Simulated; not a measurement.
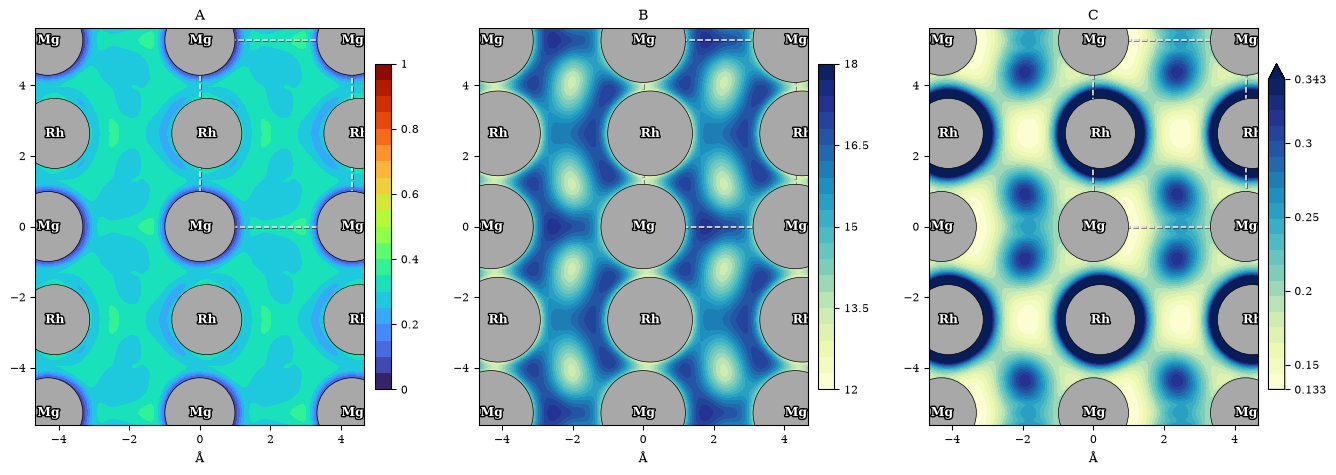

MgRh: 3 fields on the (110) plane of the conventional cell, with unlabelled colour scales. Grey discs cover the atomic cores.

Space group Amm2; not relaxed (largest force 1.3 eV/Å); computed without spin polarisation.

Method: DFT LDA, scalar-relativistic, plane waves, PAW.

```
Mg Rh
1.0
     0.00000    3.04714    0.00000
    -3.04714    0.00000    3.04714
     3.04714    0.00000    3.04714
Mg Rh
2 2
Direct
  0.00000 0.50000 0.46324
  0.00000 0.00000 0.96324
  0.50000 0.50000 0.00868
  0.50000 0.00000 0.50868
```

Q: Which field does each panel show? The fields are: electron localisation function, electrostatic potential energy of an electron and valence pseudo-density.

A: Panel A: electron localisation function. Panel B: electrostatic potential energy of an electron (low next to the atoms, rising into the space between them). Panel C: valence pseudo-density. From the grid: Mg–Rh (2.65 Å): ρ is about 0.27 e/Å³ halfway; the ELF is about 0.30 at the midpoint: no localised pair shows between them.

Run time: the LDA single point behind this (2 atoms in its input) needed 38 s (wall time) on one thread of AMD EPYC 7R43 (Zen 3). The command was `dft run input.yaml --threads 1 --pin off --max-ram 2048MiB --backend cpu --events-out ev --progress --plain --runs-dir out`. The host was shared with other jobs. The program was a development build.
